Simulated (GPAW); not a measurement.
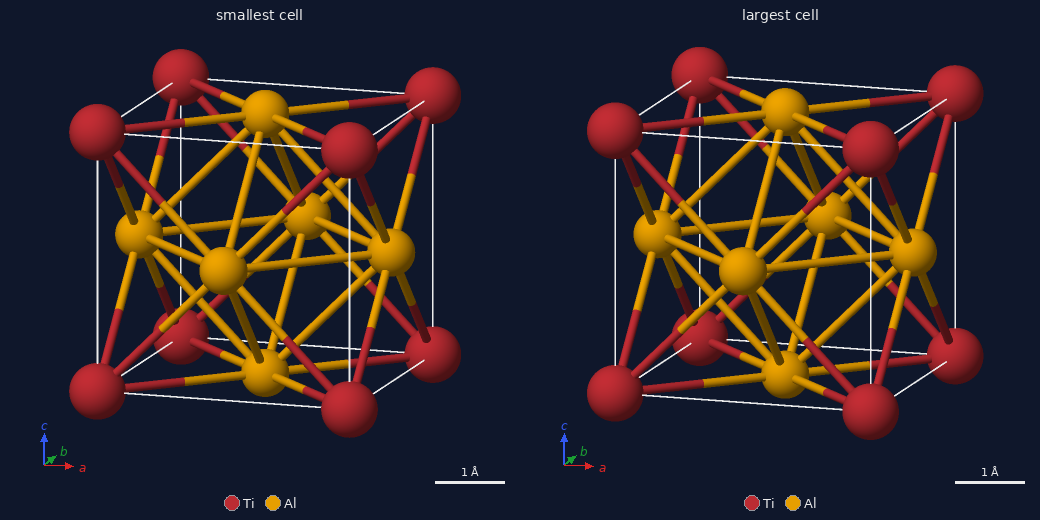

TiAl₃, Cu₃Au (L1₂) type, space group Pm-3m (No. 221), relaxed (cell and atoms, zero pressure) with five choices of dispersion term on top of PBEsol; the smallest and the largest of the relaxed conventional cells are drawn to one scale (sticks follow a distance rule). The start was a structure listed in the Materials Project. It needn't be the stable form of this composition.

Alike in all runs: GPAW 26.7.0; functional PBEsol; potentials PAW data sets generated in the run's folder for this functional; cutoff 600 eV; k mesh 7 × 7 × 7 on the run's cell of 4 atoms; occupations fermi-dirac, width 0.05 eV; no spin polarisation; no spin-orbit coupling. All runs are metallic.

```tsv
level	volume (Å³/atom)	a (Å)
none	15.41	3.950
D3(BJ)-ATM	?	?
D4	15.14	3.927
D3(BJ)	14.80	3.898
D3	15.01	3.916
```

**What does D3(BJ)-ATM give?**

Volume 14.89 Å³/atom; a 3.906 Å. That is between D3(BJ) and D3 in volume.

**Order the levels by the relaxed volume, smallest first.**

D3(BJ) (14.80 Å³/atom), D3(BJ)-ATM (14.89 Å³/atom), D3 (15.01 Å³/atom), D4 (15.14 Å³/atom), none (15.41 Å³/atom). Rows within a few tenths of a per cent can't be told apart.

Caveat: the grids may change between steps; pairwise dispersion terms can overbind metals strongly.

Timing: 5 timed runs behind this (inputs of 4 atoms) took 41 to 46 s of wall time each (median 45 s), on one thread of Arm Neoverse V2. Of these: PBEsol cell relaxation, 41 s; PBEsol+D3 cell relaxation, 45 s; PBEsol+D3(BJ) cell relaxation, 45 s; PBEsol+D4 cell relaxation, 46 s. Each time covers all that its run computed. The hosts were shared with other jobs, which can slow a run.
